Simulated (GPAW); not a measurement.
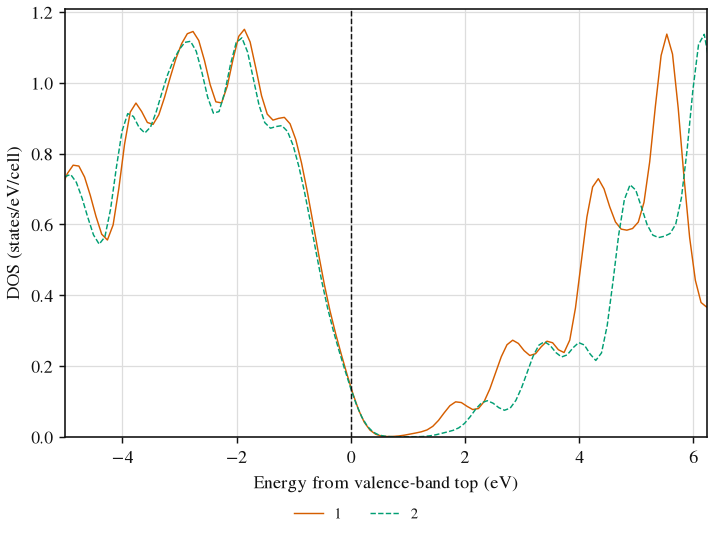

Total densities of states of zincblende SiC, space group F-43m, 2 atoms in the primitive cell (cubic a = 4.358 Å), by two methods on the same cell. The DOS curves are built from the levels of the k mesh with Gaussians 0.55 eV wide, which also blur the band edges; ripples of that width can come from the mesh. Each is counted from its own valence-band top.

### Which curve is which? The methods: rSCAN, AM05.

1 is AM05; 2 is rSCAN. AM05 gives a gap of 1.23 eV and rSCAN gives a gap of 1.74 eV.

Settings. AM05: PAW data sets generated in the run's folder for this functional, no spin polarisation, no spin-orbit coupling, 10×10×10 k mesh, 800 eV cutoff, Fermi-Dirac smearing of 0.05 eV (GPAW 26.7.0). rSCAN: GPAW PAW data sets (gpaw-data 1.2.1), no spin polarisation, no spin-orbit coupling, 10×10×10 k mesh, 800 eV cutoff, Fermi-Dirac smearing of 0.05 eV (GPAW 26.7.0).

Gaps are the smallest over all k points computed. LDA, GGA and most meta-GGA functionals understate gaps. rSCAN: the PAW data sets were made with another functional.

Wall time of the runs with 2 atoms in the input: AM05 band structure, 26 s on one thread of Arm Neoverse V2; rSCAN band structure, 1.7 min on one thread of Arm Neoverse V1. The times give a sense of scale, and aren't a controlled comparison. The hosts were shared with other jobs.
